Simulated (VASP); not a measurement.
System: wurtzite MgTe, space group P6_3mc, 4 atoms in the cell.

Space group P6_3mc (No. 186). a = 4.520 Å, b = 4.520 Å, c = 7.330 Å, α = 90.00°, β = 90.00°, γ = 120.00°
```tsv
atom	site	symmetry	x	y	z
Te	2b	3m.	0.6667	0.3333	0.8850
Mg	2b	3m.	0.6667	0.3333	0.5000
```

Computed with VASP: r2SCAN-EpsX, a hybrid whose share of exact exchange is set to 1/ε∞, VASP PAW PBE potentials, release 64 (Te, Mg), no spin polarisation, no spin-orbit coupling, 4×4×2 k mesh, 520 eV cutoff.

What does the calculation give for the electronic structure? The path is Γ–M–K–Γ–A–L–H–A|L–M|K–H.

An insulator. The gap along this path is 4.09 eV and direct: both edges lie at Γ. The top valence level at Γ is a single band, not degenerate (spin aside). The next level lies only 0.16 eV lower. The top valence band spans 1.6 eV and the lowest conduction band 1.8 eV. The direct gaps are 4.09 eV at Γ, 5.61 eV at L and 6.11 eV at H.

The k mesh is coarse (spacing up to 0.43 Å⁻¹), so the values aren't converged, least of all with exact exchange. The PAW data sets were made with another functional. Spin-orbit coupling is left out, which matters for Te.

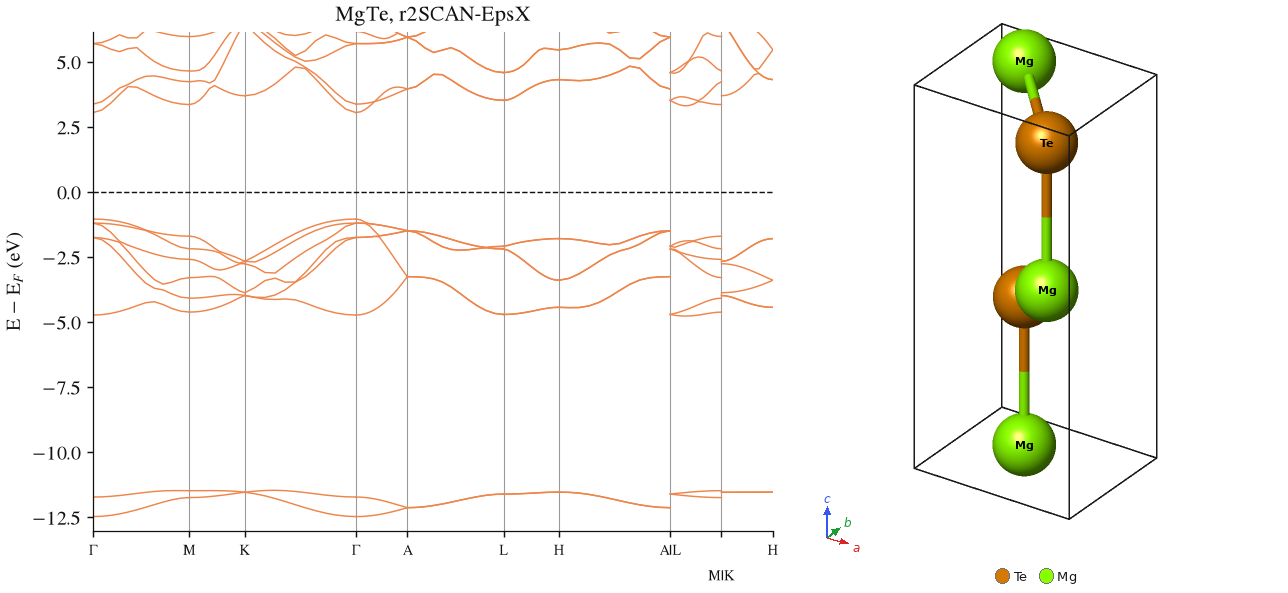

Band structure, beside the structure. Energies are counted from the Fermi level.

The r2SCAN-EpsX band structure behind this (4 atoms in its input) took 21 min (wall time) on one MPI rank of Intel Xeon 6975P-C (Granite Rapids). Command: `mpirun -np 1 vasp_std > vasp.out`. The host was shared, so the time is rough.
